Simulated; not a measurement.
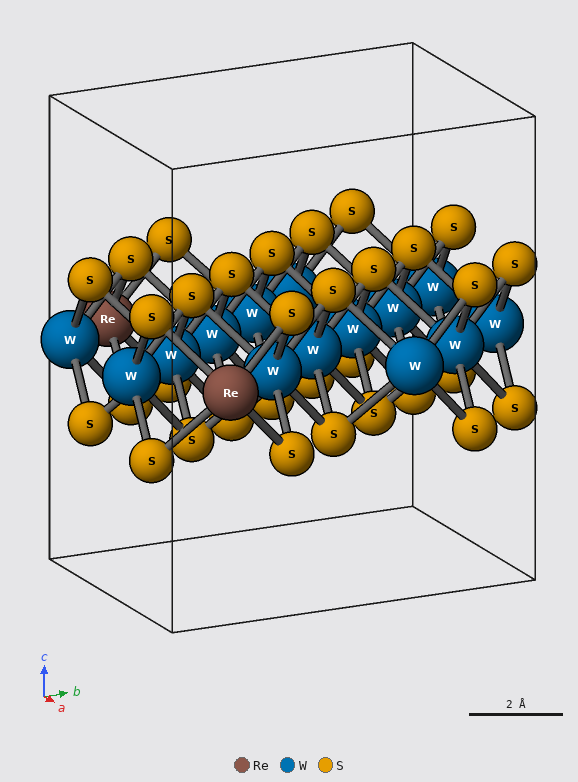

The input geometry (ball-and-stick view of the cell of the calculation, with the vacuum cut short, seen slightly off an axis). An atom can appear more than once, as a periodic image. Near neighbours in the periodic cell (some may lie outside the picture): Re has 6 S at 2.39 to 2.41 Å; W has 6 S at 2.40 to 2.42 Å; S has 1 Re at 2.39 to 2.41 Å and 2 W at 2.41 to 2.42 Å; S has 3 W at 2.40 to 2.42 Å.

# Run report: ReW11S24, geometry relaxation (part 1 of 3)

The run: geometry relaxation of ReW11S24 (defect cell, 36 atoms in the cell). Method and program: DFT PBE+D3(BJ), scalar-relativistic, plane waves, PAW, spin-polarised.

The structure derives from a Materials Project entry. It belongs to a series of runs on one base structure; here: Re on a W site (c), charge +0, atoms relaxed at the host's cell, started again with a moment of 3 μB.

## The input
```yaml
crystal:
  lattice:
    - [9.4791500756, -5.4727898478, 0.0]
    - [0.0, 10.9455796956, 0.0]
    - [0.0, 0.0, 16.9394672175]
  atoms:
    - { symbol: Re, position: [-0.000262439, 0.1609478136, -9.10094e-05], spin: 3.0 }
    - { symbol: W, position: [0.4998527656, 0.166716694, -1.80647e-05] }
    - { symbol: W, position: [0.3336976291, 0.3345045726, -4.52529e-05] }
    - { symbol: W, position: [0.1682026852, 0.5017319588, -3.42614e-05] }
    - { symbol: W, position: [-0.000210141, 0.6674503872, -1.53949e-05] }
    - { symbol: W, position: [0.8314415175, 0.3333262584, -5.02812e-05] }
    - { symbol: W, position: [0.6662072689, 0.4995032596, -2.72298e-05] }
    - { symbol: W, position: [0.499740936, 0.6666785082, -2.06954e-05] }
    - { symbol: W, position: [0.3334241671, 0.8330661349, 4.7899e-06] }
    - { symbol: W, position: [0.165895362, 0.0005458762, -3.96297e-05] }
    - { symbol: W, position: [0.8336641549, 0.8343985333, -3.97249e-05] }
    - { symbol: W, position: [0.6659007712, 0.0005668951, -5.0889e-05] }
    - { symbol: S, position: [0.1669942594, 0.1671880843, 0.9069070023] }
    - { symbol: S, position: [0.6662858066, 0.166872504, 0.9068364316] }
    - { symbol: S, position: [0.4992195278, 0.3329016388, 0.906800995] }
    - { symbol: S, position: [0.3333033214, 0.5003819116, 0.9068336712] }
    - { symbol: S, position: [0.1662474634, 0.6669593497, 0.9069078541] }
    - { symbol: S, position: [-0.0001716419, 0.3297443844, 0.908952295] }
    - { symbol: S, position: [0.8333717804, 0.5005102903, 0.9068926683] }
    - { symbol: S, position: [0.6668365831, 0.6671709476, 0.9069970485] }
    - { symbol: S, position: [0.5003577941, 0.8334670375, 0.9067945387] }
    - { symbol: S, position: [0.3327199883, 8.38841e-05, 0.9070306287] }
    - { symbol: S, position: [-0.0001825623, 0.8336092152, 0.9068360564] }
    - { symbol: S, position: [0.8325297938, -0.0001123541, 0.9068786484] }
    - { symbol: S, position: [0.1669195147, 0.1672095476, 0.092942469] }
    - { symbol: S, position: [0.6663372311, 0.1668732509, 0.0930966037] }
    - { symbol: S, position: [0.4991954266, 0.3329169002, 0.0931383171] }
    - { symbol: S, position: [0.3332781114, 0.5003410835, 0.0931103211] }
    - { symbol: S, position: [0.1662139678, 0.666887825, 0.0930704228] }
    - { symbol: S, position: [-0.0001906547, 0.3296684563, 0.0909067699] }
    - { symbol: S, position: [0.8333555727, 0.5004499708, 0.0930468667] }
    - { symbol: S, position: [0.6668827601, 0.6672027931, 0.092942895] }
    - { symbol: S, position: [0.5004413275, 0.8335114999, 0.0931699475] }
    - { symbol: S, position: [0.3326896938, 0.000116887, 0.0929427866] }
    - { symbol: S, position: [-0.0001887033, 0.833646704, 0.0931160578] }
    - { symbol: S, position: [0.8326167745, -9.1757e-06, 0.0929695825] }
  host:
    lattice:
      - [3.1597166919, 0.0, 0.0]
      - [-1.5798583459, 2.7363949239, 0.0]
      - [0.0, 0.0, 16.9394672175]
    atoms:
      - { symbol: W, position: [0.3333333333, 0.6666666667, 0.0] }
      - { symbol: S, position: [0.6666666667, 0.3333333333, 0.9069626206] }
      - { symbol: S, position: [0.6666666667, 0.3333333333, 0.0930373794] }
basis:
  ecutwfc: 420
  xc_grid: 2
kpoints:
  mp_grid: { grid: [2, 2, 2], shift: [0.0, 0.0, 0.0] }
hamiltonian:
  xc: pbe
  dispersion: d3bj
scf:
  occupations: { method: gaussian, width: 0.01 }
output:
  forces: true
  stress: false
  eigenvalues: true
  populations: true
  charged_corrections:
    defect_position: [0.0, 0.16666667, 0.0]
    epsilon: [[5.6102, 0.0, 0.0], [0.0, 5.6102, 0.0], [0.0, 0.0, 1.4325]]
  write_density: true
  write_potential: true
  elf: true
  volumetric_format: npy
magnetization:
  spin_polarized: true
relax:
  adjacent_minimum: "off"
  f_tol: 0.025
  max_steps: 45
```

Run on 4 threads of Arm Neoverse V2, 24 GiB of memory available, shared host.

Launch command:
```bash
dft run input.yaml --threads 4 --pin off --max-ram 10240MiB --backend cpu --events-out ev --progress --plain --runs-dir out
```

## Log
```
Engine: dft, aarch64-unknown-linux-gnu
Pseudopotentials: kind: paw
Pseudopotential: Re, paw, valence charge 15, recommended cutoff 420 eV (normal), Re.paw
Pseudopotential: W, paw, valence charge 14, recommended cutoff 420 eV (normal), W.paw
Pseudopotential: S, paw, valence charge 6, recommended cutoff 420 eV (normal), S.paw
Functional definition: PBE
  parameter kappa = 0.804
  parameter beta = 0.06672455060314922
  exchange = pbe_x(kappa = kappa, mu = beta*pi^2/3)
  correlation = pbe_c(beta = beta)
Crystal: 36 atoms, lattice volume = 1757.551 Å³
Basis set: ecut = 420 eV, 34413 PW (Γ), exchange–correlation on 150×150×240 points (8 copies of the dense FFT grid, shifted against one another)
Bands: 194, of which v1, the nominal top of the filled ones, is band 157 counted from 1 (156 counted from 0)
Symmetry: 1 space group operations
Space group: P1 (ITA 1), of the structure as read, at distance tolerance 1.2e-4 Å
Magnetic group: BNS 1.1 (UNI 1), of the structure as read, at distance tolerance 1.2e-4 Å
k-points: 8
Non-local potential: Re, projectors of the file, l = 0: 3, l = 1: 2, l = 2: 2, l = 3: 1
Non-local potential: W, projectors of the file, l = 0: 3, l = 1: 2, l = 2: 2, l = 3: 1
Non-local potential: S, projectors of the file, l = 0: 2, l = 1: 2, l = 2: 2
PAW form: soft (Blöchl's): semilocal exchange-correlation on the pseudo side does not see the compensation charge
PAW one-centre angular grid: Re, 590 points (default); XC on 64 Gauss nodes
PAW one-centre angular grid: W, 590 points (default); XC on 64 Gauss nodes
PAW one-centre angular grid: S, 110 points (default); XC on 64 Gauss nodes
Initial density: superposition of atomic densities (neutral atoms: chi_scale 0, normalization atom)
Starting moments: Σ|m| = 3 μB on 1 of 36 sites
Initial wavefunctions: pseudopotential atomic-orbital guess
Functional: x = pbe(κ = 0.804, μ = 0.2195149727645171), c = pbe(β = 0.06672455060314922)
SCF iter   1: F=—  HF=-146792.731658 eV  |F-HF|=—  |Δ(HF+E_count)|=         —  Δρ=1.60e-2 (↑1.60e-2 ↓1.45e-2)  dr2=1.59e1  dr2_m=4.82e-1  M=1.000 μB ∫|m|=2.212 μB  β_m=0.30  ethr=3.10e-3  ⟨swp⟩=7.8  Hψ=14100  notcnv=0  defer=47
Mixer restart at iter 1: flushing history
preconditioner: auto → Resta (q_TF=auto, 2.046 Å⁻¹)  ε∞=3.2  [insulator: Δε(μ)=0.021 eV  Ē_g=8.702 eV  σ=0.010 eV  W_gap=0.86  n_scr=262 (ndim 8)  ℏωp=13.0 eV  f_vac=0.598  D(μ)=12.00/eV (n_scr^D=34)  ε∞_Penn≈3.2  vacuum switching on, ρ_ref=5.5e-3 e/Å³]
spin=Collinear: Resta preconditioning applied to the charge; magnetization (m = ρ↑ − ρ↓) channel mixes plain (no charge-response kernel on spin).
SCF iter   2: F=—  HF=-146789.889137 eV  |F-HF|=—  |Δ(HF+E_count)|=    2.84e0  Δρ=1.02e-2 (↑1.02e-2 ↓9.17e-3)  dr2=6.03e0  dr2_m=2.93e-1  M=1.000 μB ∫|m|=2.044 μB  β_m=0.48  ethr=3.10e-3  ⟨swp⟩=3.0  Hψ=5394  notcnv=0  defer=490
SCF iter   3: F=—  HF=-146789.116062 eV  |F-HF|=—  |Δ(HF+E_count)|=   7.73e-1  Δρ=4.38e-3 (↑4.17e-3 ↓4.38e-3)  dr2=1.02e0  dr2_m=8.92e-2  M=1.000 μB ∫|m|=1.659 μB  β_m=0.48  ethr=1.93e-3  ⟨swp⟩=2.9  Hψ=4637  notcnv=0  defer=490
SCF iter   4: F=—  HF=-146789.292929 eV  |F-HF|=—  |Δ(HF+E_count)|=   1.77e-1  Δρ=2.34e-3 (↑1.74e-3 ↓2.34e-3)  dr2=1.43e-1  dr2_m=4.09e-2  M=0.974 μB ∫|m|=1.451 μB  β_m=0.70  ethr=3.27e-4  ⟨swp⟩=3.8  Hψ=6462  notcnv=0  defer=512
SCF iter   5: F=—  HF=-146789.731274 eV  |F-HF|=—  |Δ(HF+E_count)|=         —  Δρ=3.19e-3 (↑3.04e-3 ↓3.19e-3)  dr2=3.29e-1  dr2_m=1.36e-1  M=0.000 μB ∫|m|=0.411 μB  β_m=0.70  ethr=4.58e-5  ⟨swp⟩=4.4  Hψ=5610  notcnv=0  defer=512
SCF iter   6: F=—  HF=-146789.737512 eV  |F-HF|=—  |Δ(HF+E_count)|=   6.24e-3  Δρ=1.54e-3 (↑1.54e-3 ↓1.38e-3)  dr2=4.97e-1  dr2_m=8.92e-3  M=0.000 μB ∫|m|=0.173 μB  β_m=0.62  ethr=4.58e-5  ⟨swp⟩=5.1  Hψ=6000  notcnv=0  defer=518
SCF iter   7: F=—  HF=-146789.688679 eV  |F-HF|=—  |Δ(HF+E_count)|=   4.88e-2  Δρ=4.53e-4 (↑4.53e-4 ↓4.49e-4)  dr2=6.57e-3  dr2_m=2.59e-3  M=0.000 μB ∫|m|=0.111 μB  β_m=0.65  ethr=4.58e-5  ⟨swp⟩=3.2  Hψ=4684  notcnv=0  defer=522
SCF iter   8: F=—  HF=-146789.690820 eV  |F-HF|=—  |Δ(HF+E_count)|=   2.14e-3  Δρ=3.14e-4 (↑3.14e-4 ↓2.66e-4)  dr2=5.41e-3  dr2_m=9.52e-4  M=0.000 μB ∫|m|=0.067 μB  β_m=0.55  ethr=2.10e-6  ⟨swp⟩=2.6  Hψ=5893  notcnv=0  defer=522
SCF iter   9: F=—  HF=-146789.690689 eV  |F-HF|=—  |Δ(HF+E_count)|=   1.31e-4  Δρ=1.49e-4 (↑1.49e-4 ↓1.03e-4)  dr2=2.94e-4  dr2_m=2.39e-4  M=0.000 μB ∫|m|=0.044 μB  β_m=0.66  ethr=1.73e-6  ⟨swp⟩=2.0  Hψ=4114  notcnv=0  defer=522
SCF iter  10: F=—  HF=-146789.691083 eV  |F-HF|=—  |Δ(HF+E_count)|=   3.94e-4  Δρ=4.69e-5 (↑4.69e-5 ↓4.02e-5)  dr2=5.80e-5  dr2_m=2.38e-5  M=0.000 μB ∫|m|=0.016 μB  β_m=0.66  ethr=9.40e-8  ⟨swp⟩=2.8  Hψ=6283  notcnv=0  defer=522
SCF iter  11: F=—  HF=-146789.691096 eV  |F-HF|=—  |Δ(HF+E_count)|=   1.38e-5  Δρ=1.73e-5 (↑1.73e-5 ↓1.42e-5)  dr2=2.49e-5  dr2_m=2.30e-6  M=0.000 μB ∫|m|=0.007 μB  β_m=0.63  ethr=1.85e-8  ⟨swp⟩=2.8  Hψ=6127  notcnv=0  defer=522
SCF iter  12: F=—  HF=-146789.691095 eV  |F-HF|=—  |Δ(HF+E_count)|=   1.06e-6  Δρ=9.08e-6 (↑7.60e-6 ↓9.08e-6)  dr2=1.39e-5  dr2_m=2.78e-7  M=0.000 μB ∫|m|=0.003 μB  β_m=0.52  ethr=7.96e-9  ⟨swp⟩=2.0  Hψ=4521  notcnv=0  defer=522
SCF iter  13: F=—  HF=-146789.691094 eV  |F-HF|=—  |Δ(HF+E_count)|=   1.39e-6  Δρ=3.72e-6 (↑3.69e-6 ↓3.72e-6)  dr2=6.91e-7  dr2_m=1.45e-7  M=0.000 μB ∫|m|=0.002 μB  β_m=0.58  ethr=4.44e-9  ⟨swp⟩=2.0  Hψ=3944  notcnv=0  defer=522
SCF iter  14: F=—  HF=-146789.691095 eV  |F-HF|=—  |Δ(HF+E_count)|=   1.20e-6  Δρ=2.51e-6 (↑2.00e-6 ↓2.51e-6)  dr2=4.09e-7  dr2_m=5.16e-8  M=0.000 μB ∫|m|=0.001 μB  β_m=0.75  ethr=2.21e-10  ⟨swp⟩=2.8  Hψ=6127  notcnv=0  defer=522
SCF iter  15: F=-146789.691094 eV  HF=-146789.691096 eV  |F-HF|=1.64e-6  |Δ(HF+E_count)|=   7.24e-7  Δρ=3.21e-6 (↑2.23e-6 ↓3.21e-6)  dr2=1.75e-6  dr2_m=1.19e-8  M=0.000 μB ∫|m|=0.001 μB  ethr=1.31e-10  ⟨swp⟩=20.3  Hψ=32322  notcnv=0
WARN: the starting moments were not kept: the SCF closed with an absolute magnetisation of 6.5e-4 μB, where they sum to 3 μB in size (1 site). That is at most 0.1 of that sum. Measured as dr2_m measures the in/out step, that magnetisation stands 6.9e-9 eV from none, at or under the dr2_threshold of 1.6e-5 eV: it is no larger than a step whose dr2_m would equal this threshold. The system may hold no moment; this SCF shows only that its start led to no more than that. To try another start: raise the starting moments (crystal.atoms[].spin, magnetization.per_species, magnetization.initial_magnetization, or on a non-collinear deck that types none of these the spinor_matrix: blocks that start its atoms; where the total moment is fixed, keep their sum and leave initial_magnetization as it is; typed ones take the place of any that the run laid by itself, positive ones on a crystal's lanthanoids without a Hubbard term where scf.initial_density.shell_occupations: [] is typed) or, if the notice of its spin-set hold's release reads "site moments contracting" or "site moments show no strong build", lengthen the hold (scf.mixing.spin_hold: { on: { confirm: 4 } }). Each may lead to a state that holds a moment. A second SCF, from the converged charge density, with the starting moments and any scf.initial_density.shell_occupations laid on it anew, would have followed, and was not run: the deck does not ask for one (magnetization.retry_lost_moments is false, the default). To let it run, set magnetization.retry_lost_moments: true and run the deck again, where that key's refused combinations let it; where memory then withholds it, that run's warning says so.
SCF 1 converged in 15 iterations: F = -146789.691094 eV  dr2 = 1.75e-6
  greatest PAW one-centre occupation: 1.000 electrons in one spin orbital (limit 2), on the Re atom at site 0 (counted from 0), in its partial waves of l = 0
relax step   1: F+E_penalty+E_count = -146789.69109413 eV  Δ(F+E_penalty+E_count) = +0.000e0 eV  max|allowed force component| = 1.126e-2 eV/Å  Δτ_max = 0.0000 Å  (15 SCF iters, dr2 threshold 1.56e-5 eV, accepted)
Initial density: handed on by an earlier stage of this run
Starting moments: Σ|m| = 3 μB on 1 of 36 sites; this step starts from the density that it was given
Initial wavefunctions: those handed on with the density
iter 1 solved again at ethr=2.23e-10 eV; its pass at ethr=3.10e-3 eV (dr2=6.97e-7 eV) is discarded
SCF iter   1: F=—  HF=-146789.691096 eV  |F-HF|=—  |Δ(HF+E_count)|=         —  Δρ=2.13e-6 (↑1.48e-6 ↓2.13e-6)  dr2=6.98e-7  dr2_m=1.33e-8  M=0.000 μB ∫|m|=0.001 μB  β_m=0.65  ethr=2.23e-10  ⟨swp⟩=1.0  Hψ=7296  notcnv=0
preconditioner: auto → Resta (q_TF=auto, 2.046 Å⁻¹)  ε∞=3.4  [insulator: Δε(μ)=0.188 eV  Ē_g=8.361 eV  σ=0.010 eV  W_gap=1.00  n_scr=262 (ndim 8)  ℏωp=13.0 eV  f_vac=0.608  D(μ)=0.00/eV (n_scr^D=0)  ε∞_Penn≈3.4  vacuum switching on, ρ_ref=5.1e-3 e/Å³]
spin=Collinear: Resta preconditioning applied to the charge; magnetization (m = ρ↑ − ρ↓) channel mixes plain (no charge-response kernel on spin).
SCF iter   2: F=—  HF=-146789.691096 eV  |F-HF|=—  |Δ(HF+E_count)|=   1.95e-7  Δρ=2.81e-6 (↑2.81e-6 ↓2.58e-6)  dr2=1.99e-6  dr2_m=4.94e-9  M=0.000 μB ∫|m|=0.000 μB  β_m=0.30  ethr=2.23e-10  ⟨swp⟩=2.0  Hψ=4846  notcnv=0
SCF iter   3: F=—  HF=-146789.691096 eV  |F-HF|=—  |Δ(HF+E_count)|=   2.26e-7  Δρ=8.48e-7 (↑5.47e-7 ↓8.48e-7)  dr2=1.50e-8  dr2_m=6.43e-9  M=0.000 μB ∫|m|=0.000 μB  β_m=0.65  ethr=2.23e-10  ⟨swp⟩=2.0  Hψ=4276  notcnv=0
SCF iter   4: F=-146789.691096 eV  HF=-146789.691096 eV  |F-HF|=4.80e-8  |Δ(HF+E_count)|=   2.86e-8  Δρ=4.51e-7 (↑4.51e-7 ↓4.47e-7)  dr2=5.05e-8  dr2_m=2.59e-10  M=0.000 μB ∫|m|=0.000 μB  ethr=4.78e-12  ⟨swp⟩=7.1  Hψ=23098  notcnv=0
the starting moments were not kept: the SCF closed with an absolute magnetisation of 9.8e-5 μB, where they sum to 3 μB in size (1 site). That is at most 0.1 of that sum. Measured as dr2_m measures the in/out step, that magnetisation stands 1.4e-10 eV from none, at or under the dr2_threshold of 1.0e-7 eV: it is no larger than a step whose dr2_m would equal this threshold.
SCF 2 converged in 4 iterations: F = -146789.691096 eV  dr2 = 5.05e-8
relax step   2: F+E_penalty+E_count = -146789.69109557 eV  Δ(F+E_penalty+E_count) = -1.439e-6 eV  max|allowed force component| = 1.130e-2 eV/Å  Δτ_max = 0.0000 Å  (4 SCF iters, accepted)
```

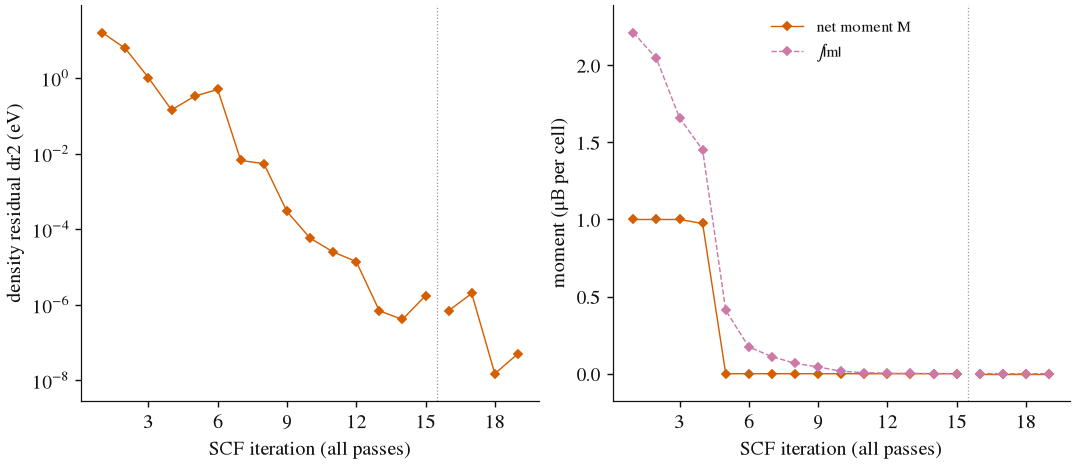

Convergence of the self-consistent field: density residual dr2 and magnetic moment against the SCF iteration. The dotted lines part the SCF passes of the relaxation: geometry steps, rejected trials and re-solves on a re-selected basis. The passes take 15 and 4 iterations. The net moment goes from 1.0 to 0.0 μB per cell, and ∫|m| falls to zero.

```
WARN: The output density's exchange-correlation potential varies sharply where the density is thin. Do not read a vacuum level from v_tot or v_xc, or from such a field of the output density. On a cell that repeats whose density bears no net charge and no dipole along the vacuum's axis use v_es (v_loc + v_h of the components); under efield.dipole_correction with no amplitude use v_es + v_field, which holds any external_charges[].barrier, or the levels of the report's work_function block, which leave it out; under a non-zero efield.amplitude the vacuum is tilted and has no level; on a cell that repeats and bears such a dipole with no correction it is tilted too, and efield.dipole_correction with no amplitude gives each side of its ramp a level where efield: is served; in a cell that repeats whose density bears a net charge (total_charge, or a fill off its count) it is curved and has none; of a slab under crystal.periodic whose density bears no net charge use v_es, which has a level on each side, short of where the two are joined; of another it falls or rises all the way out and has none; of a slab beside external_charges read slab_vacuum_level instead, which it has where they leave it neutral. The grid or the basis barely resolves most such structure, and the values can differ between equally converged runs; as a rule a tighter scf.convergence.dr2_threshold does not remove it. Where the density itself ripples (under the LDA too) a higher basis.ecutwfc lessens it. The files hold the spikes' plane waves up to the density's cutoff. Files: v_tot_of_output_density and the like, and their columns of v_z.tsv (output.write_potential); v_xc_of_output_density and the like, and their columns of v_comp_z.tsv (output.write_potential_components). Measured: with its Gaussian average of σ = 0.25 Å subtracted twice, the exchange-correlation potential is over 0.1 eV at 74 of the grid points where the equally averaged density (valence and model cores) is under 1e-3 e/Å³, and 0.210 eV at the most among them, at an averaged density of 1.3e-8 e/Å³. The input density's (outcome.potential() and, of a run that writes arrays, v_tot and v_xc) is over 0.1 eV, so measured, at 62 points of its own thin density, 0.171 eV at the most. See output.write_potential in the manual, Limitations
SCF converged after 4 iterations
Magnetization: 0.0000 μB (156.5000 up, 156.5000 down)
Absolute magnetization: 0.0001 μB (∫|ρ↑−ρ↓|, with the PAW one-centre terms)
Spin contamination: 0.0000 ħ² per cell (⟨S²⟩ above its minimum at these occupations)
```

Time and hardware: the PBE+D3(BJ) relaxation behind this (36 atoms in its input) took 5.2 min of wall time on 4 threads of Arm Neoverse V2. The machine was shared with other jobs. The program was a development build.
